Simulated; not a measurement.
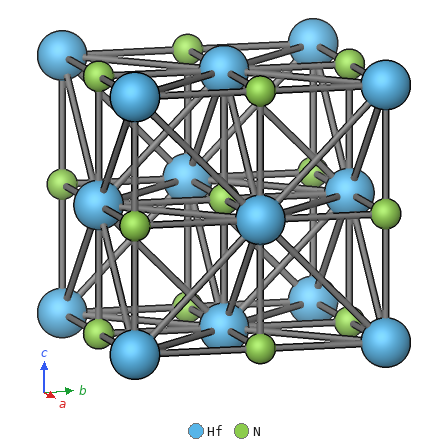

System: HfN, space group Fm-3m (No. 225). The picture shows the conventional cell.

Starting cell:
```
CELL_PARAMETERS angstrom
0.00000 2.25586 2.25586
2.25586 0.00000 2.25586
2.25586 2.25586 0.00000
ATOMIC_POSITIONS crystal
Hf 0.00000 0.00000 0.00000
N 0.50000 0.50000 0.50000
```

Calculation: periodic Kohn-Sham DFT of a crystal at fixed atoms, scaled to the stated factor times the given cell; pressure positive in compression, energy less spherical unpolarised free atoms. Level: PBE.

- method: all-electron LAPW
- relativity: scalar
- k mesh: 16×16×16
- occupations: Fermi–Dirac
- smearing width: 0.05 eV
- basis error target: 0.5 (meV/atom)
- nucleus: Gaussian

V(given) is 11.48 Å³/atom.

Predict the energy less free atoms and pressure against V/V(given). The V/V(given) takes the values 0.941, 0.980, 1.000, 1.020, 1.060.

A third-order Birch–Murnaghan fit gives V0 = 11.76 Å³/atom, B0 = 264 GPa and B′ = 4.2. The energy less free atoms is −9.4450 eV/atom at V/V(given) 0.941 and −9.5094 eV/atom at 1.060; the lowest computed point is at V/V(given) 1.020 (−9.5202 eV/atom), and no other minimum shows. The pressure falls from 27.0 GPa at V/V(given) 0.941 to −8.4 GPa at 1.060, and changes sign near 1.025.

```csv
V/V(given),energy less free atoms (eV/atom),pressure (GPa)
0.941,-9.4450,27.0
0.980,-9.5007,12.8
1.000,-9.5146,6.7
1.020,-9.5202,1.1
1.060,-9.5094,-8.4
```

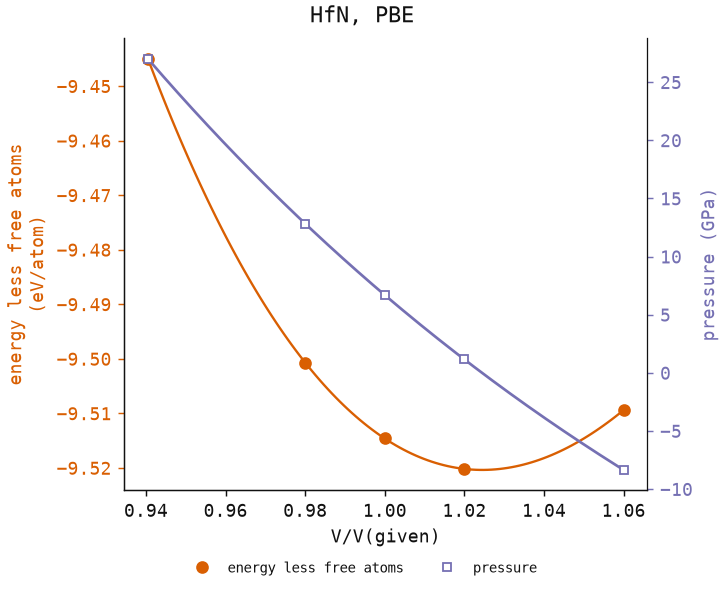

Keep in mind: no spin-orbit coupling on heavy atoms.

Run times: 5 timed runs behind this (inputs of 2 atoms) took 39 to 46 s of wall time each (median 41 s), on one thread (processor not recorded). The program was a development build.
